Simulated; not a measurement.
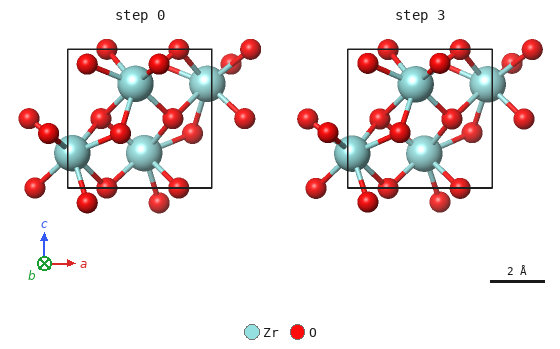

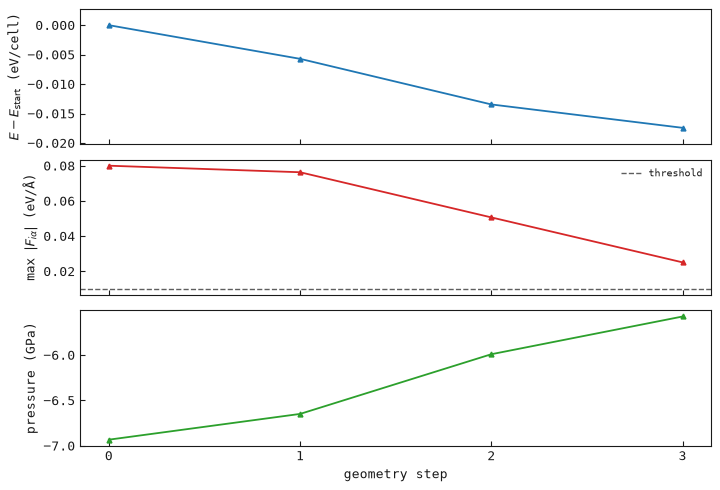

First and last geometry of a relaxation of solid ZrO$_{2}$ (set up in Pca2_1), with the history of the run. Style: ball-and-stick. Shown: the cell of the calculation, along the b axis.

Case: volume × 1.03, shape and atoms relaxed.

Level of theory: DFT r2SCAN, scalar-relativistic, plane waves, PAW. Set-up: plane-wave cutoff 500 eV; k-point mesh 4 × 6 × 6; occupations gaussian; smearing width 0.02 eV; no spin polarisation; cell relaxed at fixed volume; force threshold 0.01 eV/Å; at most 30 steps.

> What do the curves and the structures tell?

The run was cut off at its time limit before it had confirmed the relaxation, so the last structure need not be the relaxed one. After 3 geometry steps the energy has fallen by 17.4 meV per cell of the calculation. The largest force component goes from 0.08 to 0.025 eV/Å. The pressure goes from −6.93 to −5.58 GPa. The largest moves relative to the cell, 0.053 Å, are those of O atoms. By element the largest moves are O 0.053 Å, Zr 0.020 Å. The drawn cell changes at constant volume: a 5.339 → 5.350 Å (+0.2 %), b 5.123 → 5.112 Å (−0.2 %), c unchanged at 5.149 Å. Among the contacts that change: O–Zr 2.291 → 2.340 Å, O–Zr 2.163 → 2.134 Å, O–Zr 2.179 → 2.156 Å, O–Zr 2.185 → 2.199 Å. Bond angles that change, for instance: Zr–O–Zr 109.9° → 111.9°. The space group stays Pca2_1 (No. 29). The run took 3.2 min on 2 threads of Arm Neoverse V2, on a shared host, peak memory 0.89 GiB.

```json
{"step": "0", "E − E(0), meV/atom": "0.00", "largest force component, eV/Å": "0.0800", "pressure, GPa": "-6.93"}
{"step": "1", "E − E(0), meV/atom": "-0.48", "largest force component, eV/Å": "0.0763", "pressure, GPa": "-6.65"}
{"step": "2", "E − E(0), meV/atom": "-1.12", "largest force component, eV/Å": "0.0506", "pressure, GPa": "-5.99"}
{"step": "3", "E − E(0), meV/atom": "-1.45", "largest force component, eV/Å": "0.0251", "pressure, GPa": "-5.58"}
```
